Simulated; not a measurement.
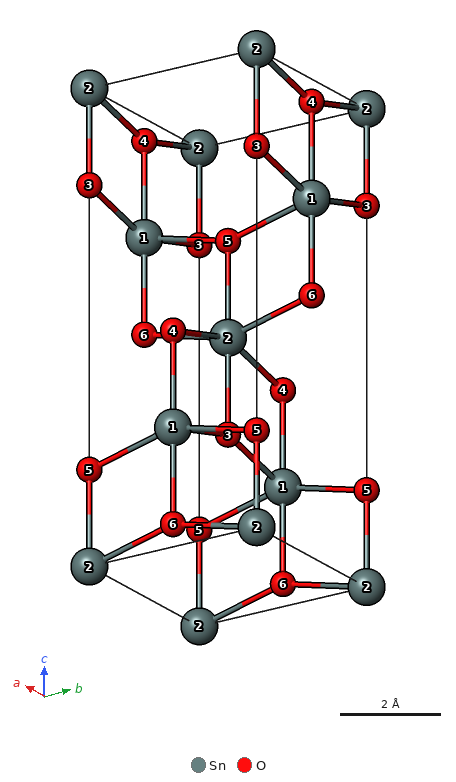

**Figure 1.** The starting structure (ball-and-stick view of the cell 2 times as large as that of the calculation, set on its symmetry axes, seen at an oblique angle; atoms are numbered from 1 in the order of the input). Near neighbours in the crystal (not all of them lie inside the picture): Sn has 6 O at 2.06 to 2.08 Å; O has 3 Sn at 2.06 to 2.08 Å.

**Run report: SnO2, geometry relaxation (part 1 of 2)**

SnO2 (I4₁/amd, 6 atoms in the cell), computed with DFT, PBE, plane waves, PAW, no spin polarisation.

The structure derives from a Materials Project entry. Some settings of this run were made unusual or wrong on purpose. Figures and captions count atoms from 1; the log counts them from 0 in places.

Log:
```
The last accepted step is kept in [file] (removed where the run ends without a failure and the disk answers)
basis.fft_grid_basis auto: the FFT boxes are laid along the combinations [[1, 0, 1], [0, 1, 1], [0, 0, 1]] of the cell's own vectors, 4.011, 4.011 and 5.861 Å long. The dense box has 27×27×40 points. Along the cell's own vectors, as sized, it would have 40×40×40, 2.19 times as many. Of the 16 symmetry operations that the crystal satisfies within crystal.symmetry.tolerance (time reversal apart; of a slab, those that keep its plane) the dense box along the cell's own vectors carries 16, and the one as laid loses 14 of those. basis.fft_grid_basis: typed keeps the cell's own vectors: state it where this run's energies or levels are differenced outside the engine with another run's, or held beside a run that keeps those vectors.
Engine: dft, aarch64-unknown-linux-gnu
Pseudopotentials: kind: paw
Pseudopotential: Sn, paw, valence charge 14, recommended cutoff 420 eV (normal), Sn.paw
Pseudopotential: O, paw, valence charge 6, recommended cutoff 420 eV (normal), O.paw
Functional definition: PBE
  parameter kappa = 0.804
  parameter beta = 0.06672455060314922
  exchange = pbe_x(kappa = kappa, mu = beta*pi^2/3)
  correlation = pbe_c(beta = beta)
Crystal: 6 atoms, lattice volume = 82.531 Å³
Basis set: ecut = 420 eV, 1621 PW (Γ), FFT grids on a1+a3, a2+a3, a3, exchange–correlation on 54×54×80 points (8 copies of the dense FFT grid, shifted against one another)
Bands: 32, of which v1, the nominal top of the filled ones, is band 26 counted from 1 (25 counted from 0)
Symmetry: 16 space group operations
Space group: I41/amd (ITA 141), of the structure as read, at distance tolerance 4.4e-5 Å
k-points: 102 of 1000
Non-local potential: Sn, projectors of the file, l = 0: 2, l = 1: 2, l = 2: 2, l = 3: 2
Non-local potential: O, projectors of the file, l = 0: 2, l = 1: 2, l = 2: 1
PAW form: soft (Blöchl's): semilocal exchange-correlation on the pseudo side does not see the compensation charge
PAW one-centre angular grid: Sn, 590 points (default); XC on 64 Gauss nodes
PAW one-centre angular grid: O, 110 points (default); XC on 64 Gauss nodes
Initial density: superposition of atomic densities (neutral atoms: chi_scale 0, normalization atom), corrected by the library's trained network
Initial wavefunctions: pseudopotential atomic-orbital guess
Functional: x = pbe(κ = 0.804, μ = 0.2195149727645171), c = pbe(β = 0.06672455060314922)
SCF iter   1: F=—  HF=-14317.587329 eV  |F-HF|=—  |Δ(HF+E_count)|=         —  Δρ=2.08e-3  dr2=1.67e-3  ethr=1.77e-3  ⟨swp⟩=6.4  Hψ=14473  notcnv=0  defer=4
preconditioner: auto → Resta (q_TF=auto, 2.526 Å⁻¹)  ε∞=3.3  [insulator: Δε(μ)=1.654 eV  Ē_g=19.248 eV  σ=0.020 eV  W_gap=1.00  n_scr=24 (ndim 8)  ℏωp=29.5 eV  f_vac=0.143  D(μ)=0.00/eV (n_scr^D=0)  ε∞_Penn≈3.3]
SCF iter   2: F=—  HF=-14317.589255 eV  |F-HF|=—  |Δ(HF+E_count)|=   1.93e-3  Δρ=9.51e-4  dr2=2.82e-4  ethr=3.21e-6  ⟨swp⟩=2.2  Hψ=7171  notcnv=0  defer=188
SCF iter   3: F=—  HF=-14317.589687 eV  |F-HF|=—  |Δ(HF+E_count)|=   4.32e-4  Δρ=3.18e-4  dr2=4.21e-5  ethr=5.41e-7  ⟨swp⟩=2.2  Hψ=4718  notcnv=0  defer=188
SCF iter   4: F=—  HF=-14317.589733 eV  |F-HF|=—  |Δ(HF+E_count)|=   4.53e-5  Δρ=4.97e-5  dr2=1.22e-6  ethr=8.09e-8  ⟨swp⟩=2.0  Hψ=4579  notcnv=0  defer=188
SCF iter   5: F=—  HF=-14317.589735 eV  |F-HF|=—  |Δ(HF+E_count)|=   2.53e-6  Δρ=1.59e-5  dr2=1.65e-7  ethr=2.35e-9  ⟨swp⟩=2.0  Hψ=5724  notcnv=0  defer=188
SCF iter   6: F=—  HF=-14317.589735 eV  |F-HF|=—  |Δ(HF+E_count)|=   8.97e-8  Δρ=3.77e-6  dr2=1.04e-8  ethr=3.17e-10  ⟨swp⟩=2.0  Hψ=5648  notcnv=0  defer=188
SCF iter   7: F=—  HF=-14317.589735 eV  |F-HF|=—  |Δ(HF+E_count)|=   1.72e-8  Δρ=1.19e-6  dr2=1.29e-9  ethr=2.00e-11  ⟨swp⟩=2.0  Hψ=4450  notcnv=0  defer=188
SCF iter   8: F=—  HF=-14317.589735 eV  |F-HF|=—  |Δ(HF+E_count)|=   1.57e-9  Δρ=1.80e-7  dr2=3.56e-11  ethr=2.49e-12  ⟨swp⟩=2.4  Hψ=5463  notcnv=0  defer=188
SCF iter   9: F=—  HF=-14317.589735 eV  |F-HF|=—  |Δ(HF+E_count)|=  8.91e-11  Δρ=3.04e-8  dr2=5.90e-13  ethr=6.84e-14 (applied; sched 1.00e-12)  ⟨swp⟩=2.0  Hψ=4784  notcnv=0  defer=192
SCF iter  10: F=—  HF=-14317.589735 eV  |F-HF|=—  |Δ(HF+E_count)|=  5.46e-12  Δρ=4.32e-9  dr2=1.33e-14  ethr=1.14e-15 (applied; sched 1.00e-12)  ⟨swp⟩=2.0  Hψ=5306  notcnv=0  defer=192
SCF iter  11: F=—  HF=-14317.589735 eV  |F-HF|=—  |Δ(HF+E_count)|=  7.28e-12  Δρ=6.88e-10  dr2=2.60e-16  ethr=2.55e-17 (applied; sched 1.00e-12)  ⟨swp⟩=2.1  Hψ=5557  notcnv=0  defer=192
SCF iter  12: F=-14317.589735 eV  HF=-14317.589735 eV  |F-HF|=9.09e-12  |Δ(HF+E_count)|=  5.46e-12  Δρ=1.25e-10  dr2=7.48e-18  ethr=1.00e-12  ⟨swp⟩=7.2  Hψ=9208  notcnv=0
SCF 1 converged in 12 iterations: F = -14317.589735 eV  dr2 = 7.48e-18
  greatest PAW one-centre occupation: 0.996 electrons in one spin orbital (limit 2), on the Sn atom at site 1 (counted from 0), in its partial waves of l = 2
relax step   1: F+E_penalty+E_count = -14317.58973536 eV  Δ(F+E_penalty+E_count) = +0.000e0 eV  max|allowed force component| = 1.880e-1 eV/Å  Δτ_max = 0.0000 Å  P = +5.205 GPa  Ω = 82.531 Å³  fix = [volume]  reactions: volume +5.205 GPa  (12 SCF iters, accepted)
Initial density: handed on by an earlier stage of this run
Initial wavefunctions: those handed on with the density
iter 1 solved again at ethr=3.08e-6 eV; its pass at ethr=3.10e-3 eV (dr2=1.60e-3 eV) is discarded
SCF iter   1: F=—  HF=-14317.594951 eV  |F-HF|=—  |Δ(HF+E_count)|=         —  Δρ=1.93e-3  dr2=1.49e-3  ethr=3.08e-6  ⟨swp⟩=2.3  Hψ=17214  notcnv=0
preconditioner: auto → Resta (q_TF=auto, 2.526 Å⁻¹)  ε∞=3.3  [insulator: Δε(μ)=1.598 eV  Ē_g=19.238 eV  σ=0.020 eV  W_gap=1.00  n_scr=24 (ndim 8)  ℏωp=29.5 eV  f_vac=0.143  D(μ)=0.00/eV (n_scr^D=0)  ε∞_Penn≈3.3]
SCF iter   2: F=—  HF=-14317.594705 eV  |F-HF|=—  |Δ(HF+E_count)|=   2.46e-4  Δρ=9.96e-4  dr2=4.38e-4  ethr=2.87e-6  ⟨swp⟩=1.9  Hψ=4346  notcnv=0
SCF iter   3: F=—  HF=-14317.594651 eV  |F-HF|=—  |Δ(HF+E_count)|=   5.48e-5  Δρ=2.83e-4  dr2=5.00e-5  ethr=8.43e-7  ⟨swp⟩=2.0  Hψ=4488  notcnv=0
SCF iter   4: F=—  HF=-14317.594606 eV  |F-HF|=—  |Δ(HF+E_count)|=   4.46e-5  Δρ=6.83e-5  dr2=2.32e-6  ethr=9.62e-8  ⟨swp⟩=2.0  Hψ=4615  notcnv=0
SCF iter   5: F=—  HF=-14317.594608 eV  |F-HF|=—  |Δ(HF+E_count)|=   2.09e-6  Δρ=1.42e-5  dr2=1.22e-7  ethr=4.46e-9  ⟨swp⟩=2.8  Hψ=6097  notcnv=0
SCF iter   6: F=—  HF=-14317.594608 eV  |F-HF|=—  |Δ(HF+E_count)|=   1.76e-7  Δρ=3.12e-6  dr2=1.12e-8  ethr=2.35e-10  ⟨swp⟩=2.0  Hψ=5503  notcnv=0
SCF iter   7: F=—  HF=-14317.594608 eV  |F-HF|=—  |Δ(HF+E_count)|=   2.07e-8  Δρ=8.85e-7  dr2=6.88e-10  ethr=2.15e-11  ⟨swp⟩=2.1  Hψ=5161  notcnv=0
SCF iter   8: F=—  HF=-14317.594608 eV  |F-HF|=—  |Δ(HF+E_count)|=   1.91e-9  Δρ=1.49e-7  dr2=1.50e-11  ethr=1.32e-12  ⟨swp⟩=2.0  Hψ=4936  notcnv=0
SCF iter   9: F=—  HF=-14317.594608 eV  |F-HF|=—  |Δ(HF+E_count)|=  5.82e-11  Δρ=2.42e-8  dr2=3.00e-13  ethr=2.89e-14 (applied; sched 1.00e-12)  ⟨swp⟩=2.1  Hψ=5912  notcnv=0
SCF iter  10: F=—  HF=-14317.594608 eV  |F-HF|=—  |Δ(HF+E_count)|=  3.64e-12  Δρ=2.94e-9  dr2=5.89e-15  ethr=5.77e-16 (applied; sched 1.00e-12)  ⟨swp⟩=2.0  Hψ=5316  notcnv=0
SCF iter  11: F=—  HF=-14317.594608 eV  |F-HF|=—  |Δ(HF+E_count)|=    0.00e0  Δρ=6.32e-10  dr2=3.41e-16  ethr=1.13e-17 (applied; sched 1.00e-12)  ⟨swp⟩=2.6  Hψ=6721  notcnv=0
SCF iter  12: F=-14317.594608 eV  HF=-14317.594608 eV  |F-HF|=0.00e0  |Δ(HF+E_count)|=  3.64e-12  Δρ=2.06e-10  dr2=2.84e-17  ethr=1.00e-12  ⟨swp⟩=3.0  Hψ=6573  notcnv=0
SCF 2 converged in 12 iterations: F = -14317.594608 eV  dr2 = 2.84e-17
relax step   2: F+E_penalty+E_count = -14317.59460818 eV  Δ(F+E_penalty+E_count) = -4.873e-3 eV  max|allowed force component| = 3.047e-2 eV/Å  Δτ_max = 0.0149 Å  P = +4.622 GPa  Ω = 82.531 Å³  energy of the carried Pulay correction = -1.969e-16 eV  fix = [volume]  reactions: volume +4.622 GPa  (12 SCF iters, accepted)
iter 1 solved again at ethr=3.44e-8 eV; its pass at ethr=3.10e-3 eV (dr2=1.79e-5 eV) is discarded
SCF iter   1: F=—  HF=-14317.594775 eV  |F-HF|=—  |Δ(HF+E_count)|=         —  Δρ=2.18e-4  dr2=1.93e-5  ethr=3.44e-8  ⟨swp⟩=2.2  Hψ=15413  notcnv=0
preconditioner: auto → Resta (q_TF=auto, 2.526 Å⁻¹)  ε∞=3.3  [insulator: Δε(μ)=1.587 eV  Ē_g=19.241 eV  σ=0.020 eV  W_gap=1.00  n_scr=24 (ndim 8)  ℏωp=29.5 eV  f_vac=0.142  D(μ)=0.00/eV (n_scr^D=0)  ε∞_Penn≈3.3]
SCF iter   2: F=—  HF=-14317.594739 eV  |F-HF|=—  |Δ(HF+E_count)|=   3.60e-5  Δρ=1.12e-4  dr2=5.52e-6  ethr=3.44e-8  ⟨swp⟩=2.3  Hψ=4551  notcnv=0
SCF iter   3: F=—  HF=-14317.594736 eV  |F-HF|=—  |Δ(HF+E_count)|=   3.10e-6  Δρ=3.05e-5  dr2=5.83e-7  ethr=1.06e-8  ⟨swp⟩=2.0  Hψ=4488  notcnv=0
SCF iter   4: F=—  HF=-14317.594735 eV  |F-HF|=—  |Δ(HF+E_count)|=   7.18e-7  Δρ=6.87e-6  dr2=2.50e-8  ethr=1.12e-9  ⟨swp⟩=2.0  Hψ=4567  notcnv=0
SCF iter   5: F=—  HF=-14317.594735 eV  |F-HF|=—  |Δ(HF+E_count)|=   1.02e-8  Δρ=1.35e-6  dr2=1.41e-9  ethr=4.81e-11  ⟨swp⟩=2.8  Hψ=6082  notcnv=0
SCF iter   6: F=—  HF=-14317.594735 eV  |F-HF|=—  |Δ(HF+E_count)|=   1.58e-9  Δρ=3.27e-7  dr2=1.23e-10  ethr=2.71e-12  ⟨swp⟩=2.5  Hψ=5736  notcnv=0
SCF iter   7: F=—  HF=-14317.594735 eV  |F-HF|=—  |Δ(HF+E_count)|=  2.00e-10  Δρ=8.34e-8  dr2=5.40e-12  ethr=2.36e-13 (applied; sched 1.00e-12)  ⟨swp⟩=2.0  Hψ=5533  notcnv=0
SCF iter   8: F=—  HF=-14317.594735 eV  |F-HF|=—  |Δ(HF+E_count)|=  1.82e-11  Δρ=1.75e-8  dr2=2.15e-13  ethr=1.04e-14 (applied; sched 1.00e-12)  ⟨swp⟩=2.0  Hψ=4958  notcnv=0
SCF iter   9: F=—  HF=-14317.594735 eV  |F-HF|=—  |Δ(HF+E_count)|=    0.00e0  Δρ=2.14e-9  dr2=2.27e-15  ethr=4.14e-16 (applied; sched 1.00e-12)  ⟨swp⟩=2.0  Hψ=5106  notcnv=0
SCF iter  10: F=-14317.594735 eV  HF=-14317.594735 eV  |F-HF|=3.64e-12  |Δ(HF+E_count)|=  3.64e-12  Δρ=2.55e-10  dr2=4.07e-17  ethr=1.00e-12  ⟨swp⟩=1.6  Hψ=9792  notcnv=0
SCF 3 converged in 10 iterations: F = -14317.594735 eV  dr2 = 4.07e-17
relax step   3: F+E_penalty+E_count = -14317.59473540 eV  Δ(F+E_penalty+E_count) = -1.272e-4 eV  max|allowed force component| = 5.543e-3 eV/Å  Δτ_max = 0.0016 Å  P = +4.544 GPa  Ω = 82.531 Å³  energy of the carried Pulay correction = -6.564e-17 eV  fix = [volume]  reactions: volume +4.544 GPa  (10 SCF iters, accepted)
Initial wavefunctions: pseudopotential atomic-orbital guess (no wavefunctions were taken with the density)
iter 1 solved again at ethr=3.28e-8 eV; its pass at ethr=3.10e-3 eV (dr2=1.71e-5 eV) is discarded
SCF iter   1: F=—  HF=-14317.594920 eV  |F-HF|=—  |Δ(HF+E_count)|=         —  Δρ=5.64e-5  dr2=1.38e-7  ethr=3.28e-8  ⟨swp⟩=3.7  Hψ=24462  notcnv=0
preconditioner: auto → Resta (q_TF=auto, 2.526 Å⁻¹)  ε∞=3.3  [insulator: Δε(μ)=1.587 eV  Ē_g=19.242 eV  σ=0.020 eV  W_gap=1.00  n_scr=24 (ndim 8)  ℏωp=29.5 eV  f_vac=0.142  D(μ)=0.00/eV (n_scr^D=0)  ε∞_Penn≈3.3]
SCF iter   2: F=—  HF=-14317.594924 eV  |F-HF|=—  |Δ(HF+E_count)|=   3.69e-6  Δρ=2.85e-5  dr2=3.42e-8  ethr=2.65e-10  ⟨swp⟩=2.3  Hψ=5948  notcnv=0
SCF iter   3: F=—  HF=-14317.594937 eV  |F-HF|=—  |Δ(HF+E_count)|=   1.32e-5  Δρ=2.43e-6  dr2=1.48e-9  ethr=6.57e-11  ⟨swp⟩=2.0  Hψ=4896  notcnv=0
SCF iter   4: F=—  HF=-14317.594937 eV  |F-HF|=—  |Δ(HF+E_count)|=   3.99e-8  Δρ=6.27e-7  dr2=9.67e-11  ethr=2.84e-12  ⟨swp⟩=2.1  Hψ=4742  notcnv=0
SCF iter   5: F=—  HF=-14317.594937 eV  |F-HF|=—  |Δ(HF+E_count)|=  4.73e-11  Δρ=3.10e-7  dr2=2.03e-11  ethr=1.86e-13 (applied; sched 1.00e-12)  ⟨swp⟩=2.0  Hψ=4370  notcnv=0
SCF iter   6: F=—  HF=-14317.594937 eV  |F-HF|=—  |Δ(HF+E_count)|=  6.18e-11  Δρ=2.26e-8  dr2=3.27e-13  ethr=3.91e-14 (applied; sched 1.00e-12)  ⟨swp⟩=2.1  Hψ=4990  notcnv=0
SCF iter   7: F=—  HF=-14317.594937 eV  |F-HF|=—  |Δ(HF+E_count)|=  7.28e-12  Δρ=1.08e-8  dr2=5.38e-14  ethr=6.29e-16 (applied; sched 1.00e-12)  ⟨swp⟩=2.0  Hψ=5858  notcnv=0
SCF iter   8: F=—  HF=-14317.594937 eV  |F-HF|=—  |Δ(HF+E_count)|=  7.28e-12  Δρ=1.62e-9  dr2=1.36e-15  ethr=1.03e-16 (applied; sched 1.00e-12)  ⟨swp⟩=2.3  Hψ=5029  notcnv=0
SCF iter   9: F=-14317.594937 eV  HF=-14317.594937 eV  |F-HF|=5.46e-12  |Δ(HF+E_count)|=  1.82e-12  Δρ=6.31e-10  dr2=9.44e-17  ethr=1.00e-12  ⟨swp⟩=3.0  Hψ=7497  notcnv=0
SCF 4 converged in 9 iterations: F = -14317.594937 eV  dr2 = 9.44e-17
relax step   4: F+E_penalty+E_count = -14317.59493686 eV  Δ(F+E_penalty+E_count) = -2.015e-4 eV  max|allowed force component| = 5.240e-3 eV/Å  Δτ_max = 0.0000 Å  P = +4.545 GPa  Ω = 82.531 Å³  fix = [volume]  reactions: volume +4.545 GPa  stress off target by 5.57e-2 GPa on what of the cell is left free  SCF on the basis re-selected at this cell (its energy is not comparable with the rows above)  (9 SCF iters)
```

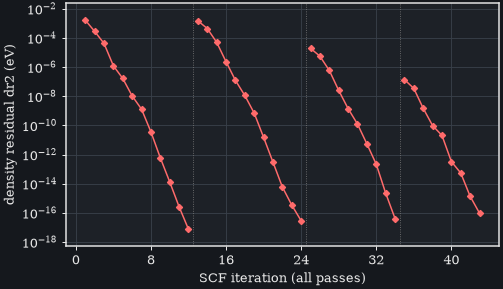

**Figure 2.** Convergence of the self-consistent field: density residual dr2 against the SCF iteration. The dotted lines part the SCF passes of the relaxation: geometry steps, rejected trials and re-solves on a re-selected basis. The passes take 12, 12, 10 and 9 iterations.

The run behind this (6 atoms in its input) needed 92 s (wall time) on one thread of Arm Neoverse V1. Launch command: `dft run input.yaml --threads 1 --pin off --max-ram 2560MiB --backend cpu --events-out ev --progress --plain --runs-dir out`. The host was shared, and the program was a development build.
